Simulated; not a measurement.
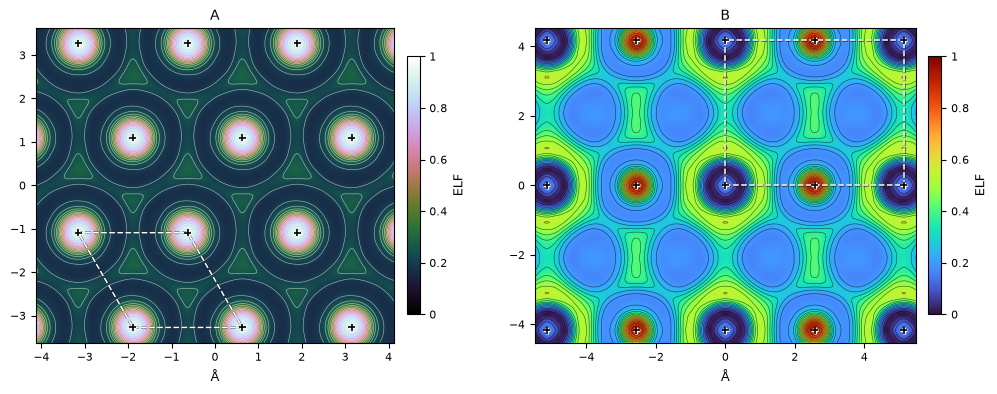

The ELF of 2 systems, each on a plane through atoms (crosses mark nuclei in the plane).

Computed with DFT PBEsol, scalar-relativistic, plane waves, PAW.

System 1: AlCu$_{3}$, the (100) plane of the conventional cell. Space group P6₃/mmc; a cell that goes back to a database of computed crystals (as listed there, or changed since), not necessarily the ambient phase; computed without spin polarisation.

System 2: Cu, the (001) plane of the conventional cell. Space group P6₃/mmc; a cell that goes back to a database of computed crystals (as listed there, or changed since), not necessarily the ambient phase; computed without spin polarisation.

```yaml
crystal:
  lattice:
    - [2.51980, 0.00000, 0.00000]
    - [-1.25990, 2.18221, 0.00000]
    - [0.00000, 0.00000, 8.23525]
  atoms:
    - { symbol: Cu, position: [0.00000, 0.00000, 0.00000] }
    - { symbol: Cu, position: [0.33333, 0.66667, 0.25000] }
    - { symbol: Cu, position: [0.00000, 0.00000, 0.50000] }
    - { symbol: Cu, position: [0.66667, 0.33333, 0.75000] }
```

**Which map belongs to which system?**

Panel A is system 2, Cu: the plane holds Cu. Cu–Cu (2.52 Å): the ELF is about 0.20 at the midpoint; no localised pair shows between them. Panel B is system 1, AlCu$_{3}$: the plane holds Al and Cu. Al–Cu (2.57 Å): the ELF is about 0.40 at the midpoint.

Run times: of two timed runs behind this (PBEsol cell relaxation; inputs of 4 to 8 atoms), the shorter needed 28 s of wall time and the longer 78 s, on 1 to 2 threads of AMD EPYC 9R45 (Zen 5) or Intel Xeon Platinum 8488C (Sapphire Rapids). Launch command of the longer: `dft run input.yaml --threads 2 --pin off --max-ram 7168MiB --backend cpu --events-out ev --progress --plain --runs-dir out`. The hosts were shared, and the program was a development build.
